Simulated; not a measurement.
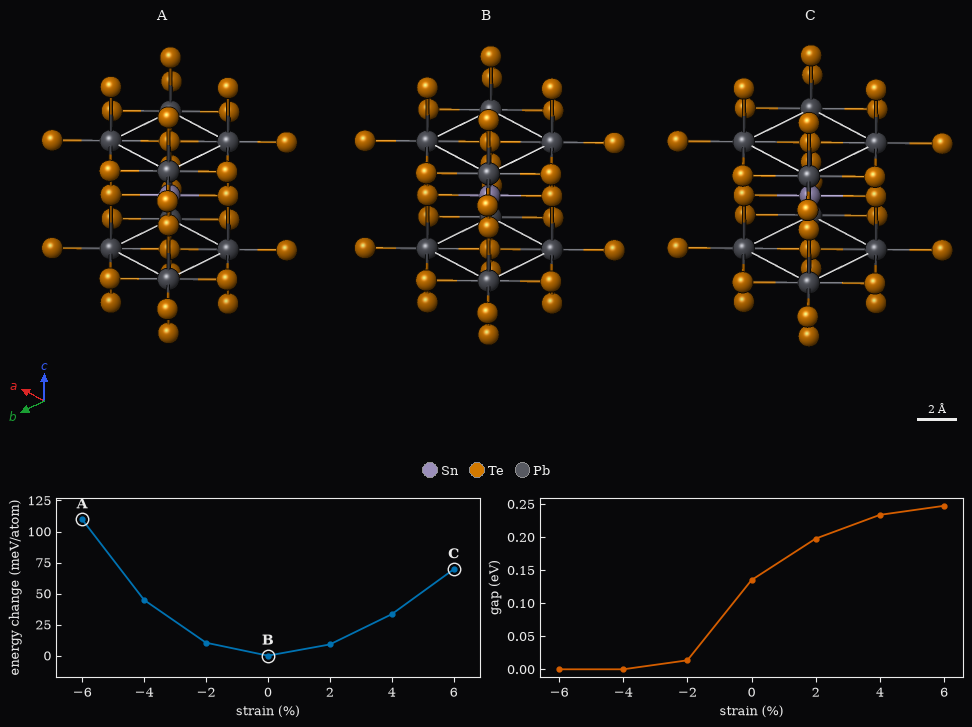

Members of a series of calculations on a crystal of SnTe₂Pb (set up in P4/mmm), marked on the first curve. A ball-and-stick model of the cell of the calculation, seen from a free direction.

Level of theory: DFT PBE, scalar-relativistic, plane waves, PAW. (plane-wave cutoff 420 eV; k-point mesh 8 × 8 × 6; occupations gaussian; smearing width 0.01 eV; no spin polarisation)

Question: Describe the series.

Answer: Biaxial strain in the a–b plane, c and atoms relaxed. A (strain −6.0 %): energy change 110 meV/atom, volume 30.42 Å³ per atom, gap 0.00 eV. B (strain 0.0 %): energy change 0.0 meV/atom, volume 34.25 Å³ per atom, gap 0.14 eV. C (strain 6.0 %): energy change 69.5 meV/atom, volume 38.26 Å³ per atom, gap 0.25 eV. The rest compares A with C. Cell: a = b 4.318 → 4.869 Å (+12.8 %), c 6.527 → 6.455 Å (−1.1 %). Volume +25.8 %. Some distances before and after: Pb–Te 3.053 → 3.443 Å, Sn–Te 3.053 → 3.443 Å, Sn–Te 3.264 → 3.228 Å.

Wall time of the runs with 4 atoms in the input, where recorded: PBE single point, 21 s; PBE cell relaxation (6 runs), 64 to 98 s each. They ran on one thread of AMD EPYC 7R43 (Zen 3). Each time covers all that its run computed. The hosts were shared with other jobs. The program was a development build.
